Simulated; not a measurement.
AlSi₁₅ (cell with a defect)

```yaml
crystal:
  lattice:
    - [0.00000, 5.47009, -5.47009]
    - [5.47009, 5.47009, 0.00000]
    - [5.47009, 0.00000, -5.47009]
  atoms:
    - { symbol: Al, position: [0.37500, 0.37500, 0.37500] }
    - { symbol: Si, position: [0.37588, 0.87412, 0.37588] }
    - { symbol: Si, position: [0.87412, 0.37588, 0.37588] }
    - { symbol: Si, position: [0.87412, 0.87412, 0.37588] }
    - { symbol: Si, position: [0.37588, 0.37588, 0.87412] }
    - { symbol: Si, position: [0.37588, 0.87412, 0.87412] }
    - { symbol: Si, position: [0.87412, 0.37588, 0.87412] }
    - { symbol: Si, position: [0.87500, 0.87500, 0.87500] }
    - { symbol: Si, position: [0.50224, 0.50224, 0.99329] }
    - { symbol: Si, position: [0.49996, 0.00001, 0.00001] }
    - { symbol: Si, position: [0.00001, 0.49996, 0.00001] }
    - { symbol: Si, position: [0.00001, 0.00001, 0.00001] }
    - { symbol: Si, position: [0.50224, 0.50224, 0.50224] }
    - { symbol: Si, position: [0.50224, 0.99329, 0.50224] }
    - { symbol: Si, position: [0.99329, 0.50224, 0.50224] }
    - { symbol: Si, position: [0.00001, 0.00001, 0.49996] }
```

The program warned that a starting moment wasn't kept; spin-polarised, but the moments vanished.

The calculation used DFT PBE, scalar-relativistic, plane waves, PAW.

Question: What can the converged valence pseudo-density and electron localisation function tell about the bonding?

Answer: Si–Si (2.37 Å): the density is about 0.55 e/Å³ at the midpoint; the ELF peaks at about 0.95 between the atoms.
Al–Si (2.41 Å): ρ at the midpoint is about 0.46 e/Å³; the ELF peaks at about 0.95 between the atoms.

Question: Does the calculation make it a metal, or give it a gap?

Answer: It has no gap at the Fermi level at this level of theory.

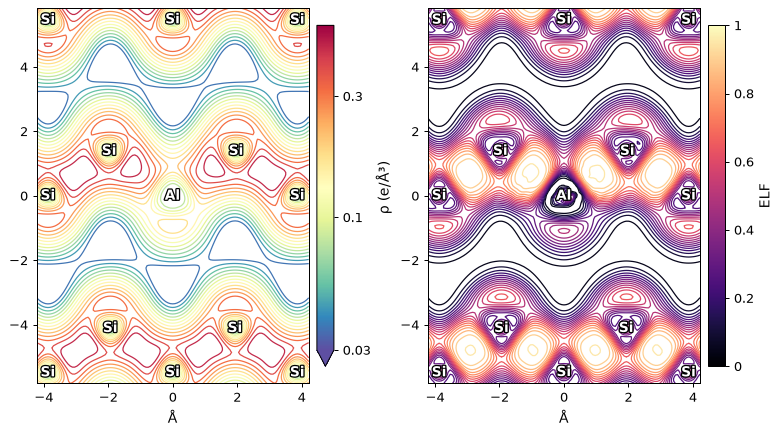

Computed valence pseudo-density and electron localisation function on the (11̄0) plane of the calculation cell, in this order. 

Cost: the PBE relaxation behind this (16 atoms in its input) took 36 s (wall time) on 4 threads of Arm Neoverse V1, with a peak memory of 0.81 GiB. The command was `dft run input.yaml --threads 4 --pin off --max-ram 10240MiB --backend cpu --events-out ev --progress --plain --runs-dir out`. The host was shared, so the time is rough. The program was a development build.
